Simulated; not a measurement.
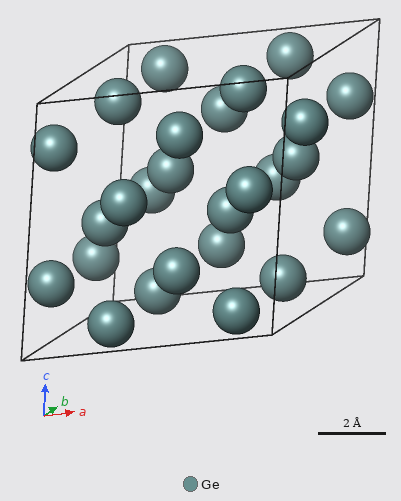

Starting frame of a dynamics run of a 24-atom cell of Ge (set up in Fmmm). Style: spheres-only. Shown: the simulation cell, slightly off an axis.

Computed with DFT PBEsol, scalar-relativistic, plane waves, PAW.

Input
```yaml
crystal:
  lattice:
    - [0.0, -5.733092896, 5.2042578057]
    - [4.9878589005, 2.866546448, 5.2042578057]
    - [-4.9878589005, 2.866546448, 5.2042578057]
  atoms:
    - { symbol: Ge, position: [0.1666666667, 0.443260861, 0.8900724723] }
    - { symbol: Ge, position: [0.5, 0.7765941943, 0.2234058057] }
    - { symbol: Ge, position: [0.8333333333, 0.1099275277, 0.556739139] }
    - { symbol: Ge, position: [0.0, 0.7765941943, 0.2234058057] }
    - { symbol: Ge, position: [0.3333333333, 0.1099275277, 0.556739139] }
    - { symbol: Ge, position: [0.6666666667, 0.443260861, 0.8900724723] }
    - { symbol: Ge, position: [0.1666666667, 0.8900724723, 0.443260861] }
    - { symbol: Ge, position: [0.5, 0.2234058057, 0.7765941943] }
    - { symbol: Ge, position: [0.8333333333, 0.556739139, 0.1099275277] }
    - { symbol: Ge, position: [0.3333333333, 0.556739139, 0.1099275277] }
    - { symbol: Ge, position: [0.6666666667, 0.8900724723, 0.443260861] }
    - { symbol: Ge, position: [0.0, 0.2234058057, 0.7765941943] }
    - { symbol: Ge, position: [0.4851532461, 0.7574146156, 0.7574146156] }
    - { symbol: Ge, position: [0.8184865795, 0.0907479489, 0.0907479489] }
    - { symbol: Ge, position: [0.1518199128, 0.4240812823, 0.4240812823] }
    - { symbol: Ge, position: [0.8481800872, 0.5759187177, 0.5759187177] }
    - { symbol: Ge, position: [0.1815134205, 0.9092520511, 0.9092520511] }
    - { symbol: Ge, position: [0.5148467539, 0.2425853844, 0.2425853844] }
    - { symbol: Ge, position: [0.3481684054, 0.5759070359, 0.5759070359] }
    - { symbol: Ge, position: [0.6815017387, 0.9092403693, 0.9092403693] }
    - { symbol: Ge, position: [0.0148350721, 0.2425737026, 0.2425737026] }
    - { symbol: Ge, position: [0.9851649279, 0.7574262974, 0.7574262974] }
    - { symbol: Ge, position: [0.3184982613, 0.0907596307, 0.0907596307] }
    - { symbol: Ge, position: [0.6518315946, 0.4240929641, 0.4240929641] }
basis:
  ecutwfc: 420
kpoints:
  mp_grid: { grid: [2, 2, 2], shift: [0.5, 0.5, 0.5] }
hamiltonian:
  xc: pbesol
scf:
  occupations: { method: fermi_dirac, width: 0.0517 }
  lower_state_search: "off"
  convergence: { dr2_threshold: 1.0e-07 }
output:
  forces: true
  stress: true
md:
  timestep: 3.0
  n_steps: 82
  ensemble: nvt_langevin
  temperature: 600.0
  initial_velocities: maxwell_boltzmann
  seed: 66409
  friction: 0.02
```

Command:
```bash
dft run input.yaml --threads 4 --pin off --max-ram 9216MiB --backend cpu --events-out ev --progress --plain --runs-dir out
```

> Predict how the run goes.

Over the second half the temperature averages 500 K (spread ±61 K). The potential energy in the second half lies on average 64.6 meV per atom above the first frame. The mean pressure there is 1.4 GPa. In the second half of the run the atoms are, in the root-mean-square, this far from where they began (common drift taken out): Ge 0.24 Å. That is small against the typical shortest distance between atoms in the first frame, about 2.6 Å: the atoms vibrate about their sites and the arrangement holds.

Along the run (each row but the first and the last is the mean over the interval that it begins):

| time (fs) | potential energy (meV/atom) | T (K) | p (GPa) |
| --- | --- | --- | --- |
| 0.0 | 0.0 | 575 | -1.4 |
| 39.0 | 47.3 | 419 | 0.3 |
| 78.0 | 47.4 | 515 | 0.8 |
| 117.0 | 61.5 | 487 | 1.3 |
| 156.0 | 67.9 | 519 | 1.5 |
| 195.0 | 65.4 | 491 | 1.4 |
| 234.0 | 60.8 | 564 | 1.4 |

The paths of the atoms, magnified 2 times:

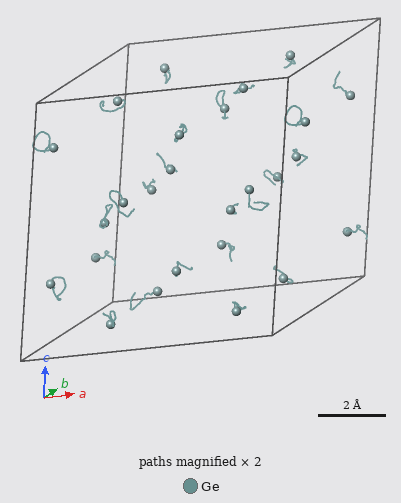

Limits of the set-up: the k-point mesh may be coarse for a cell with partly filled bands.

The run took 7.4 min on 4 threads of AMD EPYC 9R14 (Zen 4), with other jobs on the host, peak memory 2.1 GiB.
